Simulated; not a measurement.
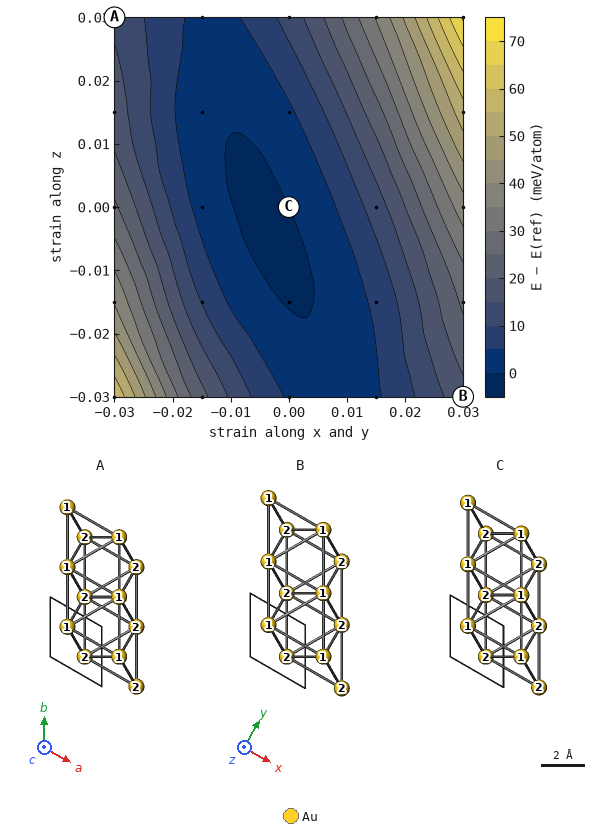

A scan of solid Au (P6_3/mmc): the cell is strained equally along x and y and separately along z, with the atoms kept at their fractional coordinates. x, y and z are the Cartesian axes of the input. The map is interpolated between the computed points (dots). The lettered frames are marked on it. Style: ball-and-stick. Shown: the cell of the calculation, repeated 2 × 3 × 2 with one cell outlined, along the c axis.

The calculation used DFT r2SCAN, scalar-relativistic, plane waves, PAW. (plane-wave cutoff 500 eV; k-point mesh 18 × 18 × 10; occupations gaussian; smearing width 0.15 eV; no spin polarisation). Energies (free energies at the smearing named) are counted from the cell as listed in its source, which wasn't relaxed.

### Where is the lowest point of the map, and what else does it tell?

In pairs of (strain along x and y; strain along z): the lowest computed point lies at (0.000, −0.015) (−0.2 meV/atom), the highest at (0.030, 0.030) (70.7 meV/atom). The valley is tilted: raising the in-plane strain is made harder by raising the strain along z (cross term 0.77 of the geometric mean of the two curvatures). Over the ranges scanned the energy rises more along the first axis, the in-plane strain. The pressure runs from −11.2 GPa at (0.030, 0.030) to 15.4 GPa at (−0.030, −0.030). The frames lie at A (−0.030, 0.030): 13.9 meV/atom, B (0.030, −0.030): 18.2 meV/atom, C (0.000, 0.000): 0.0 meV/atom.

The computed points:

Rows: strain along x and y; columns: strain along z; values in meV/atom; a dash marks a point that wasn't computed.

```csv
,−0.030,−0.015,0.000,0.015,0.030
−0.030,59.5,39.7,25.9,17.6,13.9
−0.015,21.7,9.9,3.3,1.5,3.8
0.000,4.5,−0.2,0.0,4.2,12.1
0.015,4.3,6.2,12.5,–,35.4
0.030,18.2,25.9,37.8,52.9,70.7
```

Timing: 24 of the runs behind this (r2SCAN single point; inputs of 2 atoms) took 19 to 36 s of wall time each (median 24 s), on one thread of Intel Xeon Platinum 8259CL (Skylake/Cascade Lake) or Intel Xeon at 2.5 GHz (Skylake/Cascade Lake). Launch command: `dft run input.yaml --threads 1 --pin off --max-ram 2560MiB --backend cpu --events-out ev --progress --plain --runs-dir out`. The hosts were shared with other jobs. The program was a development build.
